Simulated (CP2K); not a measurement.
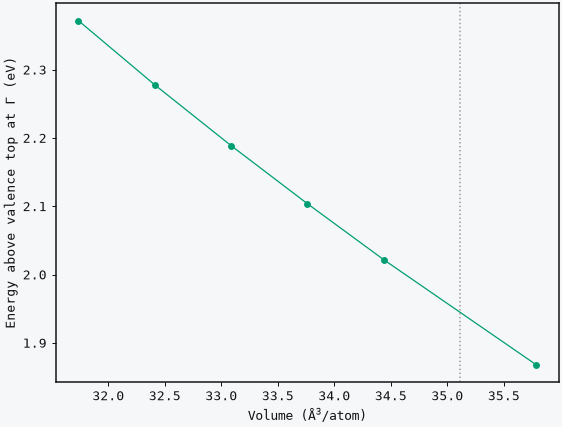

Lowest conduction level at Γ, counted from the valence-band top at Γ. One run is left out (dotted line).

System: zincblende MgTe, space group F-43m, 2 atoms in the primitive cell. The cell is scaled uniformly. CP2K 2026.2; PBEsol, POTENTIAL_UZH Te GTH-PBE-q6, Mg GTH-PBE-q10; TZVP-MOLOPT-PBE-GTH basis, no spin polarisation, no spin-orbit coupling, 7×7×7 k mesh, Fermi-Dirac smearing of 0.05 eV.

```
       volume  Γ (eV)
31.74 Å³/atom    2.37
32.41 Å³/atom    2.28
33.09 Å³/atom    2.19
33.76 Å³/atom    2.10
34.44 Å³/atom    2.02
35.79 Å³/atom    1.87
```

**Fill in the row for 35.11 Å³/atom.**

A fit through the other points against the logarithm of the volume gives 1.94 eV at Γ (a straight line). The run itself gives 1.94 eV, within 0.01 eV of the estimate.

**What is the deformation potential dE/d ln V?**

A straight line against ln V has a slope of −4.2 eV at Γ.

The potentials were made for another functional. The basis of atomic orbitals isn't converged, which shifts gaps and empty levels. Spin-orbit coupling is left out, which matters for Te. LDA, GGA and most meta-GGA functionals understate gaps. The usual form of MgTe is wurtzite or NiAs-type.

Run times: 7 timed runs behind this (PBEsol single point; inputs of 2 atoms) took 17 to 22 s of wall time each (median 20 s), on one thread of Intel Xeon Platinum 8488C (Sapphire Rapids). Launch command: `OMP_NUM_THREADS=1 cp2k.psmp -i mgte_eos.inp -o mgte_eos.out`. The hosts were shared, so the times are rough.
